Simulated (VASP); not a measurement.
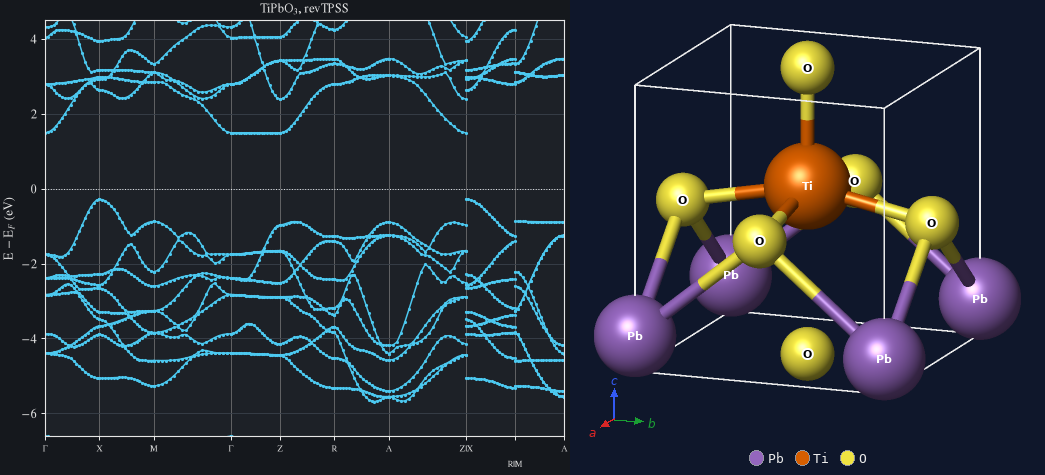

Band structure, beside the structure. Energies are counted from the Fermi level.

Structure: TiPbO$_{3}$, space group P4mm (No. 99), 5 atoms in the cell; a = 3.880 Å, c = 4.286 Å (tetragonal axes).

Level of theory: revTPSS with D3(BJ) dispersion, VASP PAW PBE potentials, release 64 (Pb_d, Ti_sv, O), no spin polarisation, no spin-orbit coupling, 7×7×6 k mesh, 520 eV cutoff; code VASP 6.6.1.

Q: Is there a gap? Give its size, its kind and where the band edges lie.

A: The material is gapped. The gap along this path is 1.77 eV and indirect, from the valence-band top at X to the conduction-band bottom at Z; the smallest direct gap is 2.46 eV, at Z.

Q: How many bands meet at the valence-band top?

A: The top valence level at X is a single band, not degenerate (spin aside).

Q: What are the direct gaps at R, M and X?

A: The direct gaps are 4.05 eV at R, 3.72 eV at M and 2.91 eV at X.

Q: How much do the top valence band and the lowest conduction band disperse along the path?

A: The top valence band spans 1.5 eV and the lowest conduction band 1.5 eV.

The PAW data sets were made with another functional. Spin-orbit coupling is left out, which matters for Pb. The cell is a database's computed one.

Time and hardware: the revTPSS+D3(BJ) band structure behind this (5 atoms in its input) needed 7.6 min of wall time on one MPI rank of Intel Xeon 6975P-C (Granite Rapids). Command: `mpirun -np 1 vasp_std > vasp.out`. The host was shared with other jobs.
